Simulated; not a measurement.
## Geometry relaxation of Rh (part 1 of 3)

- system: Rh (slab, 26 atoms in the cell)
- method: DFT PBE, scalar-relativistic, plane waves, PAW, no spin polarisation

The structure derives from an entry of the Crystallography Open Database. The input holds or restrains some coordinates. It belongs to a series of runs on one base structure; here: stripe over 2 of 6 cells, two steps.

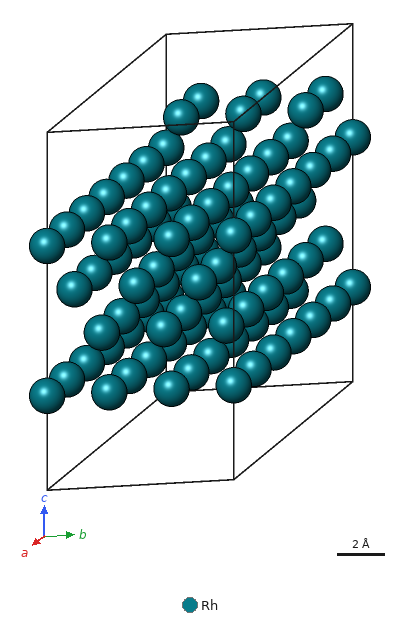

**Figure 1.** The input geometry (spheres-only view of the 1 × 3 repeat of the cell, with the vacuum cut short, seen slightly off an axis).

## The input
```yaml
crystal:
  lattice:
    - [16.2492207382, 0.0, 0.0]
    - [-1.3541017282, 2.3453729918, 0.0]
    - [0.0, 0.0, 20.8449554503]
  atoms:
    - { symbol: Rh, position: [0.0, 0.0, 0.0719598564] }
    - { symbol: Rh, position: [0.0555555556, 0.6666666667, 0.1780401436] }
    - { symbol: Rh, position: [0.1111111111, 0.3333333333, 0.2841204309] }
    - { symbol: Rh, position: [0.1666666667, 0.0, 0.0719598564] }
    - { symbol: Rh, position: [0.2222222222, 0.6666666667, 0.1780401436] }
    - { symbol: Rh, position: [0.2777777778, 0.3333333333, 0.2841204309] }
    - { symbol: Rh, position: [0.3333333333, 0.0, 0.0719598564] }
    - { symbol: Rh, position: [0.3888888889, 0.6666666667, 0.1780401436] }
    - { symbol: Rh, position: [0.4444444444, 0.3333333333, 0.2841204309] }
    - { symbol: Rh, position: [0.5, 0.0, 0.0719598564] }
    - { symbol: Rh, position: [0.5555555556, 0.6666666667, 0.1780401436] }
    - { symbol: Rh, position: [0.6111111111, 0.3333333333, 0.2841204309] }
    - { symbol: Rh, position: [0.6666666667, 0.0, 0.0719598564] }
    - { symbol: Rh, position: [0.7222222222, 0.6666666667, 0.1780401436] }
    - { symbol: Rh, position: [0.7777777778, 0.3333333333, 0.2841204309] }
    - { symbol: Rh, position: [0.8333333333, 0.0, 0.0719598564] }
    - { symbol: Rh, position: [0.8888888889, 0.6666666667, 0.1780401436] }
    - { symbol: Rh, position: [0.9444444444, 0.3333333333, 0.2841204309] }
    - { symbol: Rh, position: [0.0, 0.0, 0.3902007182] }
    - { symbol: Rh, position: [0.1666666667, 0.0, 0.3902007182] }
    - { symbol: Rh, position: [0.3333333333, 0.0, 0.3902007182] }
    - { symbol: Rh, position: [0.5, 0.0, 0.3902007182] }
    - { symbol: Rh, position: [0.6666666667, 0.0, 0.3902007182] }
    - { symbol: Rh, position: [0.8333333333, 0.0, 0.3902007182] }
    - { symbol: Rh, position: [0.0555555556, 0.6666666667, 0.4962810055] }
    - { symbol: Rh, position: [0.2222222222, 0.6666666667, 0.4962810055] }
basis:
  ecutwfc: 420
kpoints:
  mp_grid: { grid: [2, 12, 1] }
hamiltonian:
  xc: pbe
scf:
  occupations: { method: gaussian, width: 0.1 }
output:
  forces: true
  eigenvalues: true
  populations: true
  write_density: true
  write_potential: true
  elf: true
  volumetric_format: npy
relax:
  adjacent_minimum: "off"
  f_tol: 0.02
  max_steps: 45
  constraints: [{ sites: [0, 1, 3, 4, 6, 7, 9, 10, 12, 13, 15, 16] }]
efield:
  axis: 3
  dipole_correction: true
  ramp_width: 0.04
```

Run on 4 threads of Arm Neoverse V2, 24 GiB of memory available, shared host.

Command:
```bash
dft run input.yaml --threads 4 --pin off --max-ram 11264MiB --backend cpu --events-out ev --progress --plain --runs-dir out
```

## Log
```
Engine: dft, aarch64-unknown-linux-gnu
Pseudopotentials: kind: paw
Pseudopotential: Rh, paw, valence charge 17, recommended cutoff 420 eV (normal), Rh.paw
Functional definition: PBE
  parameter kappa = 0.804
  parameter beta = 0.06672455060314922
  exchange = pbe_x(kappa = kappa, mu = beta*pi^2/3)
  correlation = pbe_c(beta = beta)
Crystal: 26 atoms, lattice volume = 794.411 Å³
Basis set: ecut = 420 eV, 15575 PW (Γ), exchange–correlation on 240×40×288 points (8 copies of the dense FFT grid, shifted against one another)
Bands: 266, of which v1, the nominal top of the filled ones, is band 221 counted from 1 (220 counted from 0)
Symmetry: 2 space group operations
Space group: Pm (ITA 6), of the structure as read, at distance tolerance 9.3e-5 Å
k-points: 11 of 24 (time reversal used)
Non-local potential: Rh, projectors of the file, l = 0: 3, l = 1: 2, l = 2: 2, l = 3: 1
PAW form: soft (Blöchl's): semilocal exchange-correlation on the pseudo side does not see the compensation charge
PAW one-centre angular grid: Rh, 590 points (default); XC on 64 Gauss nodes
Initial density: superposition of atomic densities (neutral atoms: chi_scale 0, normalization atom), corrected by the library's trained network
Initial wavefunctions: pseudopotential atomic-orbital guess
Functional: x = pbe(κ = 0.804, μ = 0.2195149727645171), c = pbe(β = 0.06672455060314922)
SCF iter   1: F=—  HF=-166464.279700 eV  |F-HF|=—  |Δ(HF+E_count)|=         —  Δρ=9.18e-3  dr2=7.96e0  ethr=1.77e-3  p=0.099 e·Å  D=2.25e-2 V/Å  ΔV_dip=-0.47 eV  dr2_dipole=4.97e0  V_vac-E_F(+/−)=4.60/5.08 eV  ⟨swp⟩=7.7  Hψ=12630  notcnv=0  defer=89
efield: sawtooth ramp at fractional position 0.7641 (placed from the atoms, in the widest stretch of the axis that holds none; the zero of the levels goes with the place), width 0.0400; the density the first Hamiltonian is built on has a dipole p = 0.099 e·Å; the dipole correction subtracts the counter field D = 2.25e-2 V/Å, which shifts the + side's vacuum level by -0.47 eV against the − side's; the planar-averaged density in the ramp window peaks in size at 2.5e-4 e/Å³
preconditioner: auto → LDOS  [metal: Δε(μ)=0.003 eV  Ē_g=5.274 eV  σ=0.100 eV  W_gap=0.02  n_scr=172 (ndim 8)  ℏωp=20.2 eV  f_vac=0.480  D(μ)=38.79/eV (n_scr^D=364)  β→1.0]
SCF iter   2: F=—  HF=-166464.225239 eV  |F-HF|=—  |Δ(HF+E_count)|=   5.45e-2  Δρ=3.75e-3  dr2=4.62e-1  ethr=1.77e-3  p=0.067 e·Å  D=1.53e-2 V/Å  ΔV_dip=-0.32 eV  dr2_dipole=2.36e-1  V_vac-E_F(+/−)=4.84/5.16 eV  ⟨swp⟩=1.0  Hψ=3366  notcnv=0  defer=127
SCF iter   3: F=—  HF=-166464.225784 eV  |F-HF|=—  |Δ(HF+E_count)|=   5.45e-4  Δρ=1.18e-3  dr2=1.68e-2  ethr=1.04e-4  p=0.074 e·Å  D=1.69e-2 V/Å  ΔV_dip=-0.35 eV  dr2_dipole=6.12e-3  V_vac-E_F(+/−)=4.82/5.17 eV  ⟨swp⟩=1.7  Hψ=2733  notcnv=0  defer=159
SCF iter   4: F=—  HF=-166464.222694 eV  |F-HF|=—  |Δ(HF+E_count)|=   3.09e-3  Δρ=2.49e-4  dr2=1.56e-3  ethr=3.80e-6  p=0.072 e·Å  D=1.64e-2 V/Å  ΔV_dip=-0.34 eV  dr2_dipole=7.44e-4  V_vac-E_F(+/−)=4.83/5.17 eV  ⟨swp⟩=2.3  Hψ=4194  notcnv=0  defer=159
SCF iter   5: F=—  HF=-166464.224007 eV  |F-HF|=—  |Δ(HF+E_count)|=   1.31e-3  Δρ=1.28e-4  dr2=1.77e-4  ethr=3.53e-7  p=0.071 e·Å  D=1.62e-2 V/Å  ΔV_dip=-0.34 eV  dr2_dipole=1.47e-5  V_vac-E_F(+/−)=4.84/5.17 eV  ⟨swp⟩=2.0  Hψ=4023  notcnv=0  defer=159
SCF iter   6: F=—  HF=-166464.224005 eV  |F-HF|=—  |Δ(HF+E_count)|=   1.51e-6  Δρ=5.05e-5  dr2=3.69e-5  ethr=4.00e-8  p=0.071 e·Å  D=1.62e-2 V/Å  ΔV_dip=-0.34 eV  dr2_dipole=1.64e-6  V_vac-E_F(+/−)=4.84/5.17 eV  ⟨swp⟩=3.1  Hψ=4919  notcnv=0  defer=159
SCF iter   7: F=-166464.224006 eV  HF=-166464.224007 eV  |F-HF|=3.56e-7  |Δ(HF+E_count)|=   1.18e-6  Δρ=1.55e-5  dr2=3.98e-6  ethr=2.26e-9  p=0.071 e·Å  D=1.62e-2 V/Å  ΔV_dip=-0.34 eV  dr2_dipole=2.23e-7  V_vac-E_F(+/−)=4.84/5.17 eV  ⟨swp⟩=22.5  Hψ=27966  notcnv=0
WARN: efield: at this solve's end the planar-averaged density reaches 1.00e-5 e/Å³ inside the ramp window [0.7161, 0.8521] (bound 1e-5 e/Å³); the window's nearer edge stands 4.58 Å from this solve's nearest atom along the axis. Its work functions, free energy, forces, stress, dipole, levels and responses can be off, and this figure does not tell by how much. A short vacuum, a low `basis.ecutwfc` or `basis.ecutrho_ratio` and negative occupations (`scf.occupations.method`) can put density there. See the manual's quickstart, § The vacuum guard
SCF 1 converged in 7 iterations: F = -166464.224006 eV  dr2 = 3.98e-6
  greatest PAW one-centre occupation: 1.000 electrons in one spin orbital (limit 2), on the Rh atom at site 2 (counted from 0), in its partial waves of l = 0
relax step   1: F+E_penalty+E_count = -166464.22400621 eV  Δ(F+E_penalty+E_count) = +0.000e0 eV  max|allowed force component| = 8.273e-1 eV/Å  Δτ_max = 0.0000 Å  (7 SCF iters, dr2 threshold 1.00e-5 eV, accepted)
Initial density: handed on by an earlier stage of this run
Initial wavefunctions: those handed on with the density
SCF iter   1: F=—  HF=-166464.625090 eV  |F-HF|=—  |Δ(HF+E_count)|=         —  Δρ=1.87e-2  dr2=1.52e1  ethr=3.10e-3  p=0.071 e·Å  D=1.62e-2 V/Å  ΔV_dip=-0.34 eV  dr2_dipole=7.05e0  V_vac-E_F(+/−)=4.81/5.14 eV  ⟨swp⟩=3.8  Hψ=5795  notcnv=0  defer=253
efield: sawtooth ramp at fractional position 0.7641 (handed on by an earlier solve), width 0.0400; the density the first Hamiltonian is built on has a dipole p = 0.071 e·Å; the dipole correction subtracts the counter field D = 1.62e-2 V/Å, which shifts the + side's vacuum level by -0.34 eV against the − side's; the planar-averaged density in the ramp window peaks in size at 1.1e-5 e/Å³
preconditioner: auto → LDOS  [metal: Δε(μ)=0.006 eV  Ē_g=5.370 eV  σ=0.100 eV  W_gap=0.03  n_scr=172 (ndim 8)  ℏωp=20.2 eV  f_vac=0.485  D(μ)=41.56/eV (n_scr^D=426)  β→1.0]
SCF iter   2: F=—  HF=-166464.445579 eV  |F-HF|=—  |Δ(HF+E_count)|=   1.80e-1  Δρ=8.37e-3  dr2=4.05e-1  ethr=3.10e-3  p=0.075 e·Å  D=1.71e-2 V/Å  ΔV_dip=-0.36 eV  dr2_dipole=9.65e-4  V_vac-E_F(+/−)=4.83/5.18 eV  ⟨swp⟩=2.0  Hψ=3505  notcnv=0  defer=252
SCF iter   3: F=—  HF=-166464.406544 eV  |F-HF|=—  |Δ(HF+E_count)|=   3.90e-2  Δρ=3.89e-3  dr2=1.60e-1  ethr=9.16e-5  p=0.084 e·Å  D=1.92e-2 V/Å  ΔV_dip=-0.40 eV  dr2_dipole=4.54e-3  V_vac-E_F(+/−)=4.77/5.17 eV  ⟨swp⟩=3.0  Hψ=5802  notcnv=0  defer=257
SCF iter   4: F=—  HF=-166464.392872 eV  |F-HF|=—  |Δ(HF+E_count)|=   1.37e-2  Δρ=9.59e-4  dr2=1.76e-2  ethr=3.62e-5  p=0.077 e·Å  D=1.76e-2 V/Å  ΔV_dip=-0.37 eV  dr2_dipole=2.63e-4  V_vac-E_F(+/−)=4.81/5.17 eV  ⟨swp⟩=2.0  Hψ=4084  notcnv=0  defer=257
SCF iter   5: F=—  HF=-166464.393543 eV  |F-HF|=—  |Δ(HF+E_count)|=   6.71e-4  Δρ=4.35e-4  dr2=3.59e-3  ethr=3.98e-6  p=0.075 e·Å  D=1.70e-2 V/Å  ΔV_dip=-0.35 eV  dr2_dipole=1.20e-4  V_vac-E_F(+/−)=4.82/5.17 eV  ⟨swp⟩=2.0  Hψ=4183  notcnv=0  defer=255
SCF iter   6: F=—  HF=-166464.393888 eV  |F-HF|=—  |Δ(HF+E_count)|=   3.45e-4  Δρ=2.25e-4  dr2=9.46e-4  ethr=8.13e-7  p=0.073 e·Å  D=1.67e-2 V/Å  ΔV_dip=-0.35 eV  dr2_dipole=2.12e-5  V_vac-E_F(+/−)=4.82/5.17 eV  ⟨swp⟩=1.8  Hψ=3492  notcnv=0  defer=255
SCF iter   7: F=—  HF=-166464.393991 eV  |F-HF|=—  |Δ(HF+E_count)|=   1.03e-4  Δρ=4.99e-5  dr2=4.66e-5  ethr=2.14e-7  p=0.072 e·Å  D=1.65e-2 V/Å  ΔV_dip=-0.34 eV  dr2_dipole=1.59e-6  V_vac-E_F(+/−)=4.83/5.17 eV  ⟨swp⟩=2.0  Hψ=3303  notcnv=0  defer=255
SCF iter   8: F=-166464.394007 eV  HF=-166464.394005 eV  |F-HF|=1.95e-6  |Δ(HF+E_count)|=   1.43e-5  Δρ=1.68e-5  dr2=3.25e-6  ethr=9.68e-9  p=0.072 e·Å  D=1.64e-2 V/Å  ΔV_dip=-0.34 eV  dr2_dipole=3.11e-7  V_vac-E_F(+/−)=4.83/5.17 eV  ⟨swp⟩=22.5  Hψ=29154  notcnv=0
SCF 2 converged in 8 iterations: F = -166464.394007 eV  dr2 = 3.25e-6
  greatest PAW one-centre occupation: 1.000 electrons in one spin orbital (limit 2), on the Rh atom at site 19 (counted from 0), in its partial waves of l = 0
relax step   2: F+E_penalty+E_count = -166464.39400715 eV  Δ(F+E_penalty+E_count) = -1.700e-1 eV  max|allowed force component| = 4.675e-1 eV/Å  Δτ_max = 0.1993 Å  (8 SCF iters, dr2 threshold 4.28e-5 eV, accepted)
SCF iter   1: F=—  HF=-166464.417860 eV  |F-HF|=—  |Δ(HF+E_count)|=         —  Δρ=2.52e-3  dr2=2.06e-1  ethr=9.66e-4  p=0.072 e·Å  D=1.64e-2 V/Å  ΔV_dip=-0.34 eV  dr2_dipole=7.72e-2  V_vac-E_F(+/−)=4.84/5.18 eV  ⟨swp⟩=2.2  Hψ=3617  notcnv=0  defer=250
efield: sawtooth ramp at fractional position 0.7641 (handed on by an earlier solve), width 0.0400; the density the first Hamiltonian is built on has a dipole p = 0.072 e·Å; the dipole correction subtracts the counter field D = 1.64e-2 V/Å, which shifts the + side's vacuum level by -0.34 eV against the − side's; the planar-averaged density in the ramp window peaks in size at 9.6e-6 e/Å³
preconditioner: auto → LDOS  [metal: Δε(μ)=0.008 eV  Ē_g=5.346 eV  σ=0.100 eV  W_gap=0.05  n_scr=172 (ndim 8)  ℏωp=20.2 eV  f_vac=0.485  D(μ)=39.30/eV (n_scr^D=380)  β→1.0]
SCF iter   2: F=—  HF=-166464.415282 eV  |F-HF|=—  |Δ(HF+E_count)|=   2.58e-3  Δρ=8.64e-4  dr2=4.60e-3  ethr=4.66e-5  p=0.070 e·Å  D=1.59e-2 V/Å  ΔV_dip=-0.33 eV  dr2_dipole=3.30e-4  V_vac-E_F(+/−)=4.84/5.17 eV  ⟨swp⟩=1.0  Hψ=3366  notcnv=0  defer=250
SCF iter   3: F=—  HF=-166464.417019 eV  |F-HF|=—  |Δ(HF+E_count)|=   1.74e-3  Δρ=6.56e-4  dr2=4.00e-3  ethr=1.04e-6  p=0.070 e·Å  D=1.59e-2 V/Å  ΔV_dip=-0.33 eV  dr2_dipole=9.93e-5  V_vac-E_F(+/−)=4.84/5.17 eV  ⟨swp⟩=3.0  Hψ=6174  notcnv=0  defer=250
SCF iter   4: F=—  HF=-166464.416255 eV  |F-HF|=—  |Δ(HF+E_count)|=   7.64e-4  Δρ=1.19e-4  dr2=2.66e-4  ethr=9.04e-7  p=0.070 e·Å  D=1.59e-2 V/Å  ΔV_dip=-0.33 eV  dr2_dipole=1.63e-6  V_vac-E_F(+/−)=4.84/5.17 eV  ⟨swp⟩=2.1  Hψ=4461  notcnv=0  defer=250
SCF iter   5: F=—  HF=-166464.416279 eV  |F-HF|=—  |Δ(HF+E_count)|=   2.46e-5  Δρ=6.00e-5  dr2=7.10e-5  ethr=6.02e-8  p=0.070 e·Å  D=1.59e-2 V/Å  ΔV_dip=-0.33 eV  dr2_dipole=6.75e-7  V_vac-E_F(+/−)=4.84/5.17 eV  ⟨swp⟩=2.8  Hψ=4046  notcnv=0  defer=250
SCF iter   6: F=-166464.416299 eV  HF=-166464.416306 eV  |F-HF|=6.49e-6  |Δ(HF+E_count)|=   2.66e-5  Δρ=2.48e-5  dr2=1.16e-5  ethr=3.09e-9  p=0.070 e·Å  D=1.60e-2 V/Å  ΔV_dip=-0.33 eV  dr2_dipole=1.97e-7  V_vac-E_F(+/−)=4.84/5.17 eV  ⟨swp⟩=19.7  Hψ=29336  notcnv=0
SCF 3 converged in 6 iterations: F = -166464.416299 eV  dr2 = 1.16e-5
relax step   3: F+E_penalty+E_count = -166464.41629942 eV  Δ(F+E_penalty+E_count) = -2.229e-2 eV  max|allowed force component| = 6.402e-2 eV/Å  Δτ_max = 0.0250 Å  (6 SCF iters, dr2 threshold 1.37e-5 eV, accepted)
SCF iter   1: F=—  HF=-166464.416177 eV  |F-HF|=—  |Δ(HF+E_count)|=         —  Δρ=5.36e-4  dr2=9.04e-3  ethr=3.30e-5  p=0.070 e·Å  D=1.60e-2 V/Å  ΔV_dip=-0.33 eV  dr2_dipole=4.35e-3  V_vac-E_F(+/−)=4.84/5.17 eV  ⟨swp⟩=2.0  Hψ=3839  notcnv=0  defer=203
efield: sawtooth ramp at fractional position 0.7641 (handed on by an earlier solve), width 0.0400; the density the first Hamiltonian is built on has a dipole p = 0.070 e·Å; the dipole correction subtracts the counter field D = 1.60e-2 V/Å, which shifts the + side's vacuum level by -0.33 eV against the − side's; the planar-averaged density in the ramp window peaks in size at 9.8e-6 e/Å³
preconditioner: auto → LDOS  [metal: Δε(μ)=0.011 eV  Ē_g=5.343 eV  σ=0.100 eV  W_gap=0.06  n_scr=172 (ndim 8)  ℏωp=20.2 eV  f_vac=0.485  D(μ)=39.58/eV (n_scr^D=384)  β→1.0]
SCF iter   2: F=—  HF=-166464.416078 eV  |F-HF|=—  |Δ(HF+E_count)|=   9.91e-5  Δρ=2.04e-4  dr2=3.27e-4  ethr=2.05e-6  p=0.070 e·Å  D=1.59e-2 V/Å  ΔV_dip=-0.33 eV  dr2_dipole=8.41e-5  V_vac-E_F(+/−)=4.84/5.17 eV  ⟨swp⟩=1.2  Hψ=3368  notcnv=0  defer=221
SCF iter   3: F=—  HF=-166464.416070 eV  |F-HF|=—  |Δ(HF+E_count)|=   7.42e-6  Δρ=1.28e-4  dr2=2.09e-4  ethr=7.40e-8  p=0.070 e·Å  D=1.59e-2 V/Å  ΔV_dip=-0.33 eV  dr2_dipole=4.70e-5  V_vac-E_F(+/−)=4.84/5.17 eV  ⟨swp⟩=3.0  Hψ=6124  notcnv=0  defer=221
SCF iter   4: F=—  HF=-166464.416031 eV  |F-HF|=—  |Δ(HF+E_count)|=   3.87e-5  Δρ=2.19e-5  dr2=1.02e-5  ethr=4.72e-8  p=0.070 e·Å  D=1.59e-2 V/Å  ΔV_dip=-0.33 eV  dr2_dipole=1.13e-6  V_vac-E_F(+/−)=4.84/5.17 eV  ⟨swp⟩=2.0  Hψ=4354  notcnv=0  defer=221
SCF iter   5: F=—  HF=-166464.416994 eV  |F-HF|=—  |Δ(HF+E_count)|=   9.63e-4  Δρ=9.96e-6  dr2=1.81e-6  ethr=2.31e-9  p=0.070 e·Å  D=1.59e-2 V/Å  ΔV_dip=-0.33 eV  dr2_dipole=1.24e-8  V_vac-E_F(+/−)=4.84/5.17 eV  ⟨swp⟩=2.9  Hψ=4445  notcnv=0  defer=221
SCF iter   6: F=—  HF=-166464.416997 eV  |F-HF|=—  |Δ(HF+E_count)|=   2.30e-6  Δρ=3.73e-6  dr2=2.61e-7  ethr=4.09e-10  p=0.070 e·Å  D=1.59e-2 V/Å  ΔV_dip=-0.33 eV  dr2_dipole=2.13e-9  V_vac-E_F(+/−)=4.84/5.17 eV  ⟨swp⟩=1.8  Hψ=3408  notcnv=0  defer=221
SCF iter   7: F=-166464.416997 eV  HF=-166464.416997 eV  |F-HF|=3.58e-8  |Δ(HF+E_count)|=   1.90e-7  Δρ=9.95e-7  dr2=9.98e-9  ethr=2.26e-11  p=0.070 e·Å  D=1.59e-2 V/Å  ΔV_dip=-0.33 eV  dr2_dipole=4.96e-10  V_vac-E_F(+/−)=4.84/5.17 eV  ⟨swp⟩=16.5  Hψ=22547  notcnv=0
SCF 4 converged in 7 iterations: F = -166464.416997 eV  dr2 = 9.98e-9
relax step   4: F+E_penalty+E_count = -166464.41699703 eV  Δ(F+E_penalty+E_count) = -6.976e-4 eV  max|allowed force component| = 1.648e-2 eV/Å  Δτ_max = 0.0071 Å  (7 SCF iters, accepted)
```

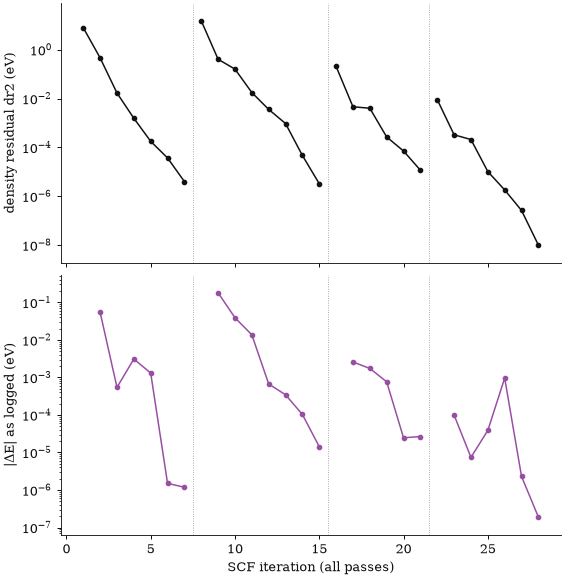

**Figure 2.** Convergence of the self-consistent field: density residual dr2 and size of the energy change against the SCF iteration. The dotted lines part the SCF passes of the relaxation: geometry steps, rejected trials and re-solves on a re-selected basis. The passes take 7, 8, 6 and 7 iterations.
